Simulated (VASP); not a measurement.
# Run report: TaN, geometry relaxation (part 2 of 2)

The same run, continued: TaN (P-6m2, 2 atoms in the cell); Kohn-Sham DFT of a periodic cell, TPSS, VASP PAW PBE potentials, recommended, no spin polarisation (VASP 6.6.1); cutoff 600 eV, 10×10×9 k-mesh, Gaussian smearing of 0.05 eV. The structure derives from an entry of the Crystallography Open Database.

Geometry of the input (Å; fractional positions):
```
2.9380  0.0000  0.0000
-1.4690  2.5444  0.0000
0.0000  0.0000  2.8830
Ta 0.0000  0.0000  0.5000
N  0.6667  0.3333  0.0000
```

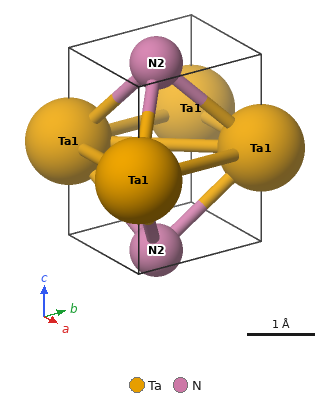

Fig. 1: The geometry at step 3 of the log (ball-and-stick view of the cell of the calculation, seen slightly off an axis; atoms are numbered from 1 in the order of the input).

**Parts of OUTCAR, continued**
```
  FORCE on cell =-STRESS in cart. coord.  units (eV):
  Direction    XX          YY          ZZ          XY          YZ          ZX
  --------------------------------------------------------------------------------------
  -------------------------------------------------------------------------------------
  Total        0.3981092      0.3981092      0.8146366      0.0000000     -0.0000000     -0.0000000
  in kB       29.5960622     29.5960622     60.5613607      0.0000000     -0.0000000     -0.0000000
  external PRESSURE =      39.9178284 kB  Pullay stress =       0.0000000 kB

 VOLUME and BASIS-vectors are now :
 -----------------------------------------------------------------------------
  energy-cutoff  :      600.00
  volume of cell :       21.55
      direct lattice vectors                 reciprocal lattice vectors
     2.938000000  0.000000000  0.000000000     0.340367597  0.196511324  0.000000000
    -1.469000000  2.544382636  0.000000000     0.000000000  0.393022648  0.000000000
     0.000000000  0.000000000  2.883000000     0.000000000  0.000000000  0.346860909

 POSITION                                       TOTAL-FORCE (eV/Angst)
 -----------------------------------------------------------------------------------
      0.00000      0.00000      1.44150        -0.000000      0.000000      0.000000
      1.46900      0.84813      0.00000         0.000000     -0.000000      0.000000
 -----------------------------------------------------------------------------------
    total drift:                               -0.000000      0.000000      0.000000

  FREE ENERGIE OF THE ION-ELECTRON SYSTEM (eV)
  ---------------------------------------------------
  free  energy   TOTEN  =       -26.0262717589 eV

  energy  without entropy=      -26.0262717320  energy(sigma->0) =      -26.02627175

--------------------------------------- Ionic step        2  -------------------------------------------

 number of electron      16.0000002 magnetization

------------------------ aborting loop because EDIFF is reached ----------------------------------------

  FORCE on cell =-STRESS in cart. coord.  units (eV):
  Direction    XX          YY          ZZ          XY          YZ          ZX
  --------------------------------------------------------------------------------------
  -------------------------------------------------------------------------------------
  Total       -1.0920725     -1.0920725     -1.7167395      0.0000000      0.0000000      0.0000000
  in kB      -78.1143521    -78.1143521   -122.7958669      0.0000000      0.0000000      0.0000000
  external PRESSURE =     -93.0081904 kB  Pullay stress =       0.0000000 kB

 VOLUME and BASIS-vectors are now :
 -----------------------------------------------------------------------------
  energy-cutoff  :      600.00
  volume of cell :       22.40
      direct lattice vectors                 reciprocal lattice vectors
     2.966213385  0.000000000 -0.000000000     0.337130162  0.194642190  0.000000000
    -1.483106692  2.568816144  0.000000000     0.000000000  0.389284380  0.000000000
     0.000000000 -0.000000000  2.939651281     0.000000000 -0.000000000  0.340176403

 POSITION                                       TOTAL-FORCE (eV/Angst)
 -----------------------------------------------------------------------------------
      2.96621     -0.00000      1.46983         0.000000     -0.000000      0.000000
      1.48311      0.85627     -0.00000         0.000000      0.000000     -0.000000
 -----------------------------------------------------------------------------------
    total drift:                               -0.000000      0.000000      0.000000

  FREE ENERGIE OF THE ION-ELECTRON SYSTEM (eV)
  ---------------------------------------------------
  free  energy   TOTEN  =       -26.0101401307 eV

  energy  without entropy=      -26.0101401051  energy(sigma->0) =      -26.01014012

--------------------------------------- Ionic step        3  -------------------------------------------

 number of electron      16.0000001 magnetization

------------------------ aborting loop because EDIFF is reached ----------------------------------------

  FORCE on cell =-STRESS in cart. coord.  units (eV):
  Direction    XX          YY          ZZ          XY          YZ          ZX
  --------------------------------------------------------------------------------------
  -------------------------------------------------------------------------------------
  Total       -0.0560917     -0.0560917      0.0428468     -0.0000000      0.0000000      0.0000000
  in kB       -4.1229547     -4.1229547      3.1494057     -0.0000000      0.0000000      0.0000000
  external PRESSURE =      -1.6988346 kB  Pullay stress =       0.0000000 kB

 VOLUME and BASIS-vectors are now :
 -----------------------------------------------------------------------------
  energy-cutoff  :      600.00
  volume of cell :       21.80
      direct lattice vectors                 reciprocal lattice vectors
     2.946246214  0.000000000 -0.000000000     0.339414946  0.195961310  0.000000000
    -1.473123107  2.551524067  0.000000000     0.000000000  0.391922621  0.000000000
     0.000000000 -0.000000000  2.899558049     0.000000000 -0.000000000  0.344880145

 POSITION                                       TOTAL-FORCE (eV/Angst)
 -----------------------------------------------------------------------------------
     -0.00000     -0.00000      1.44978        -0.000000     -0.000000      0.000000
      1.47312      0.85051      2.89956         0.000000      0.000000     -0.000000
 -----------------------------------------------------------------------------------
    total drift:                               -0.000000      0.000000      0.000000

  FREE ENERGIE OF THE ION-ELECTRON SYSTEM (eV)
  ---------------------------------------------------
  free  energy   TOTEN  =       -26.0296244350 eV

  energy  without entropy=      -26.0296244094  energy(sigma->0) =      -26.02962442

--------------------------------------- Ionic step        4  -------------------------------------------

 number of electron      16.0000001 magnetization

------------------------ aborting loop because EDIFF is reached ----------------------------------------

  FORCE on cell =-STRESS in cart. coord.  units (eV):
  Direction    XX          YY          ZZ          XY          YZ          ZX
  --------------------------------------------------------------------------------------
  -------------------------------------------------------------------------------------
  Total       -0.0451620     -0.0451620      0.0588699      0.0000000     -0.0000000      0.0000000
  in kB       -3.3203336     -3.3203336      4.3281419      0.0000000     -0.0000000      0.0000000
  external PRESSURE =      -0.7708418 kB  Pullay stress =       0.0000000 kB

 VOLUME and BASIS-vectors are now :
 -----------------------------------------------------------------------------
  energy-cutoff  :      600.00
  volume of cell :       21.79
      direct lattice vectors                 reciprocal lattice vectors
     2.946081290  0.000000000 -0.000000000     0.339433947  0.195972281  0.000000000
    -1.473040645  2.551381239  0.000000000     0.000000000  0.391944561  0.000000000
     0.000000000 -0.000000000  2.899226888     0.000000000 -0.000000000  0.344919538

 POSITION                                       TOTAL-FORCE (eV/Angst)
 -----------------------------------------------------------------------------------
     -0.00000     -0.00000      1.44961         0.000000     -0.000000     -0.000000
      1.47304      0.85046     -0.00000        -0.000000      0.000000      0.000000
 -----------------------------------------------------------------------------------
    total drift:                               -0.000000      0.000000      0.000000

  FREE ENERGIE OF THE ION-ELECTRON SYSTEM (eV)
  ---------------------------------------------------
  free  energy   TOTEN  =       -26.0296244881 eV

  energy  without entropy=      -26.0296244625  energy(sigma->0) =      -26.02962448

--------------------------------------- Ionic step        5  -------------------------------------------

 number of electron      16.0000002 magnetization

------------------------ aborting loop because EDIFF is reached ----------------------------------------

  FORCE on cell =-STRESS in cart. coord.  units (eV):
  Direction    XX          YY          ZZ          XY          YZ          ZX
  --------------------------------------------------------------------------------------
  -------------------------------------------------------------------------------------
  Total        0.0428917      0.0428917     -0.0286352      0.0000000     -0.0000000      0.0000000
  in kB        3.1559520      3.1559520     -2.1069633      0.0000000     -0.0000000      0.0000000
  external PRESSURE =       1.4016469 kB  Pullay stress =       0.0000000 kB

 VOLUME and BASIS-vectors are now :
 -----------------------------------------------------------------------------
  energy-cutoff  :      600.00
  volume of cell :       21.77
      direct lattice vectors                 reciprocal lattice vectors
     2.943219785  0.000000000 -0.000000000     0.339763957  0.196162812  0.000000000
    -1.471609892  2.548903103  0.000000000     0.000000000  0.392325624  0.000000000
     0.000000000 -0.000000000  2.902534478     0.000000000 -0.000000000  0.344526485

 POSITION                                       TOTAL-FORCE (eV/Angst)
 -----------------------------------------------------------------------------------
     -1.47161      2.54890      1.45127        -0.000000      0.000000     -0.000000
      1.47161      0.84963      0.00000         0.000000     -0.000000      0.000000
 -----------------------------------------------------------------------------------
    total drift:                               -0.000000      0.000000      0.000000

  FREE ENERGIE OF THE ION-ELECTRON SYSTEM (eV)
  ---------------------------------------------------
  free  energy   TOTEN  =       -26.0296465750 eV

  energy  without entropy=      -26.0296465547  energy(sigma->0) =      -26.02964656

--------------------------------------- Ionic step        6  -------------------------------------------

 number of electron      16.0000002 magnetization

 Free energy of the ion-electron system (eV)
  ---------------------------------------------------
  ext. energy  EPLUGINS =         0.00000000
  ---------------------------------------------------
  free energy    TOTEN  =       -26.02967070 eV

  energy without entropy =      -26.02967067  energy(sigma->0) =      -26.02967068

 E-fermi :   8.2393     XC(G=0): -13.5433     alpha+bet :-14.9856

 val. band max:        8.0865995452   @ k =   0.0000   0.0000   0.4444
 cond. band min:       8.3926636675   @ k =   0.0000   0.0000   0.3333
 fundamental gap:      0.3060641224
 Fermi energy:         8.2393209613

 k-point     1 :       0.0000    0.0000    0.0000
  band No.  band energies     occupation
      1     -27.0452      2.00000
      2     -26.7776      2.00000
      3     -26.7776      2.00000
      4      -9.9873      2.00000
      5       3.6054      2.00000
      6       3.6054      2.00000
      7       3.9123      2.00000
      8       5.1643      2.00000
      9      10.2424      0.00000
     10      11.6747      0.00000
     11      11.6747      0.00000
     12      12.1614      0.00000

 k-point     2 :       0.1000   -0.0000    0.0000
  band No.  band energies     occupation
      1     -27.0320      2.00000
      2     -26.8812      2.00000
      3     -26.7997      2.00000
      4      -9.7887      2.00000
      5       3.0007      2.00000
      6       3.7574      2.00000
      7       4.1913      2.00000
      8       4.8816      2.00000
      9      10.9366      0.00000
     10      11.3074      0.00000
     11      11.7110      0.00000
     12      12.0581      0.00000

 k-point     3 :       0.2000   -0.0000    0.0000
  band No.  band energies     occupation
      1     -27.1441      2.00000
      2     -26.9975      2.00000
      3     -26.8570      2.00000
      4      -9.2608      2.00000
      5       1.8499      2.00000
      6       4.1381      2.00000
      7       4.2390      2.00000
      8       4.7723      2.00000
      9      10.4228      0.00000
     10      11.7989      0.00000
     11      11.9017      0.00000
     12      12.6035      0.00000

 k-point     4 :       0.3000    0.0000    0.0000
  band No.  band energies     occupation
      1     -27.4539      2.00000
      2     -26.9545      2.00000
      3     -26.9270      2.00000
      4      -8.5832      2.00000
      5       0.7831      2.00000
      6       3.5733      2.00000
      7       4.5617      2.00000
      8       5.0845      2.00000
      9      10.3741      0.00000
     10      11.4984      0.00000
     11      12.3786      0.00000
     12      13.2494      0.00000

 k-point     5 :       0.4000   -0.0000    0.0000
  band No.  band energies     occupation
      1     -27.6936      2.00000
      2     -26.9829      2.00000
      3     -26.9194      2.00000
      4      -8.0010      2.00000
      5       0.0626      2.00000
      6       3.1030      2.00000
      7       4.8390      2.00000
      8       4.8539      2.00000
      9      11.2693      0.00000
     10      11.4140      0.00000
     11      13.0431      0.00000
     12      13.3345      0.00000

 [... the levels of 18 k-points are left out ...]

 k-point    24 :       0.4000    0.1000    0.1111
  band No.  band energies     occupation
      1     -27.7143      2.00000
      2     -27.0500      2.00000
      3     -26.9987      2.00000
      4      -7.7701      2.00000
      5       0.0610      2.00000
      6       2.7397      2.00000
      7       3.9524      2.00000
      8       5.8556      2.00000
      9      10.7233      0.00000
     10      11.7450      0.00000
     11      12.6144      0.00000
     12      13.9210      0.00000

 [... further k-points ...]

------------------------ aborting loop because EDIFF is reached ----------------------------------------

  FORCE on cell =-STRESS in cart. coord.  units (eV):
  Direction    XX          YY          ZZ          XY          YZ          ZX
  --------------------------------------------------------------------------------------
  -------------------------------------------------------------------------------------
  Total        0.0044655      0.0044655      0.0087890      0.0000000     -0.0000000      0.0000000
  in kB        0.3284599      0.3284599      0.6464671      0.0000000     -0.0000000      0.0000000
  external PRESSURE =       0.4344623 kB  Pullay stress =       0.0000000 kB

 VOLUME and BASIS-vectors are now :
 -----------------------------------------------------------------------------
  energy-cutoff  :      600.00
  volume of cell :       21.78
      direct lattice vectors                 reciprocal lattice vectors
     2.944445055  0.000000000 -0.000000000     0.339622571  0.196081183  0.000000000
    -1.472222527  2.549964218  0.000000000     0.000000000  0.392162366  0.000000000
     0.000000000 -0.000000000  2.901118198     0.000000000 -0.000000000  0.344694677

 POSITION                                       TOTAL-FORCE (eV/Angst)
 -----------------------------------------------------------------------------------
      0.00000     -0.00000      1.45056         0.000000      0.000000      0.000000
      1.47222      0.84999      0.00000         0.000000     -0.000000     -0.000000
 -----------------------------------------------------------------------------------
    total drift:                               -0.000000      0.000000      0.000000

  FREE ENERGIE OF THE ION-ELECTRON SYSTEM (eV)
  ---------------------------------------------------
  free  energy   TOTEN  =       -26.0296706950 eV

  energy  without entropy=      -26.0296706726  energy(sigma->0) =      -26.02967068

 reached required accuracy - stopping structural energy minimisation
```

**CONTCAR**
```
TaN
   1.00000000000000
     2.9444450549573324    0.0000000000000000   -0.0000000000000000
    -1.4722225274786662    2.5499642176217137    0.0000000000000000
     0.0000000000000000   -0.0000000000000000    2.9011181983697782
  Ta              N
     1     1
Direct
     0.0000000000000000    0.0000000000000000    0.5000000000000000
     0.6666666667000030    0.3333333332999970    0.0000000000000000

  0.00000000E+00  0.00000000E+00  0.00000000E+00
  0.00000000E+00  0.00000000E+00  0.00000000E+00
```

**Trajectory as extended XYZ (Å, eV, eV/Å), 6 frames, from step=0 to step=5**
```
2
Lattice="2.9380 0.0000 0.0000 -1.4690 2.5444 0.0000 0.0000 0.0000 2.8830" Properties=species:S:1:pos:R:3:forces:R:3 step=0 energy=-26.02627
Ta    0.0000    0.0000    1.4415    0.0000   0.0000   0.0000
N     1.4690    0.8481    0.0000    0.0000   0.0000   0.0000
2
Lattice="2.9662 0.0000 -0.0000 -1.4831 2.5688 0.0000 0.0000 -0.0000 2.9397" Properties=species:S:1:pos:R:3:forces:R:3 step=1 energy=-26.01014
Ta    2.9662    0.0000    1.4698    0.0000   0.0000   0.0000
N     1.4831    0.8563    0.0000    0.0000   0.0000   0.0000
2
Lattice="2.9462 0.0000 -0.0000 -1.4731 2.5515 0.0000 0.0000 -0.0000 2.8996" Properties=species:S:1:pos:R:3:forces:R:3 step=2 energy=-26.02962
Ta    0.0000    0.0000    1.4498    0.0000   0.0000   0.0000
N     1.4731    0.8505    2.8996    0.0000   0.0000   0.0000
2
Lattice="2.9461 0.0000 -0.0000 -1.4730 2.5514 0.0000 0.0000 -0.0000 2.8992" Properties=species:S:1:pos:R:3:forces:R:3 step=3 energy=-26.02962
Ta    0.0000    0.0000    1.4496    0.0000   0.0000   0.0000
N     1.4730    0.8505    0.0000    0.0000   0.0000   0.0000
2
Lattice="2.9432 0.0000 -0.0000 -1.4716 2.5489 0.0000 0.0000 -0.0000 2.9025" Properties=species:S:1:pos:R:3:forces:R:3 step=4 energy=-26.02965
Ta   -1.4716    2.5489    1.4513    0.0000   0.0000   0.0000
N     1.4716    0.8496    0.0000    0.0000   0.0000   0.0000
2
Lattice="2.9444 0.0000 -0.0000 -1.4722 2.5500 0.0000 0.0000 -0.0000 2.9011" Properties=species:S:1:pos:R:3:forces:R:3 step=5 energy=-26.02967
Ta    0.0000    0.0000    1.4506    0.0000   0.0000   0.0000
N     1.4722    0.8500    0.0000    0.0000   0.0000   0.0000
```

**Key numbers**

| quantity | value |
| --- | --- |
| outcome | converged |
| space group (tolerance 0.01 Å) | P-6m2 (187) |
| electrons treated | 16 |
| free energy | −26.0297 eV |
| Fermi energy | 8.239 eV |
| gap on the k-point mesh | none (metallic) |
| pressure | 0.04 GPa |
| final volume | 21.78 Å³ |
| largest force (length of the vector) at the end | under 0.001 eV/Å |
| final cell | a = 2.944 Å, b = 2.944 Å, c = 2.901 Å, α = 90.00°, β = 90.00°, γ = 120.00° |
| hardware | 1 thread of AMD EPYC (Zen 5), 176 GiB of memory available, shared host |

**Notes**

Spin–orbit coupling is left out, which matters for Ta.
